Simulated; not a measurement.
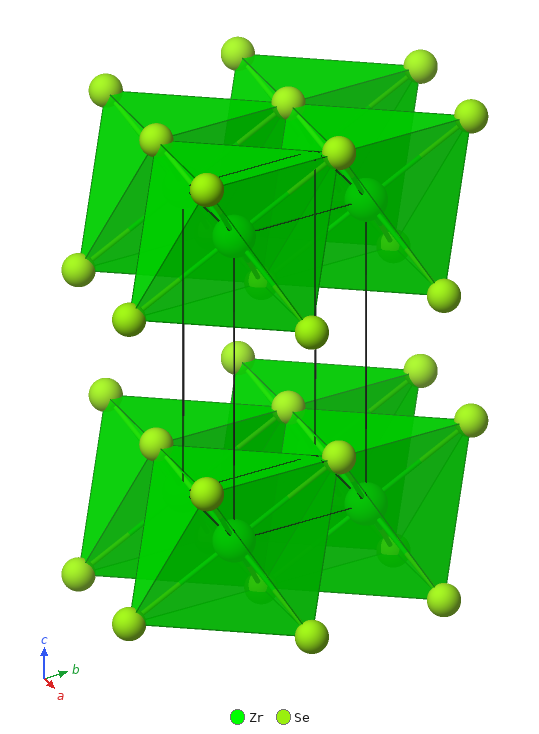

Polyhedral drawing of the structure, looking from a general direction. The wireframe shows the conventional unit cell. A few atoms beyond the faces are included.

ZrSe$_{2}$, space group P-3m1 (No. 164), a = 3.79 Å, b = 3.79 Å, c = 6.35 Å, α = 90.00°, β = 90.00°, γ = 120.00°.

Run with DFT, HSE06, plane waves, PAW and these settings: an energy cutoff of 420 eV, a 6×6×4 sampling of the Brillouin zone, no spin polarisation.

Question: Predict the gap.

Answer: A semiconductor at this level, with a gap of 1.02 eV, indirect; the smallest direct gap is 1.85 eV.

Question: State the hydrostatic pressure.

Answer: The computed pressure is -0.1 GPa, close to zero.

The cell started as a structure based on an entry of the Crystallography Open Database. The cell was then strained or its atoms displaced on purpose. It was run through an electronic-structure code as a DFT input.

Time and hardware: the HSE06 single point behind this (3 atoms in its input) took 78 s of wall time on 4 threads of Intel Xeon Platinum 8175M (Skylake/Cascade Lake), with a peak memory of 2.3 GiB. The host was shared with other jobs. The program was a development build.
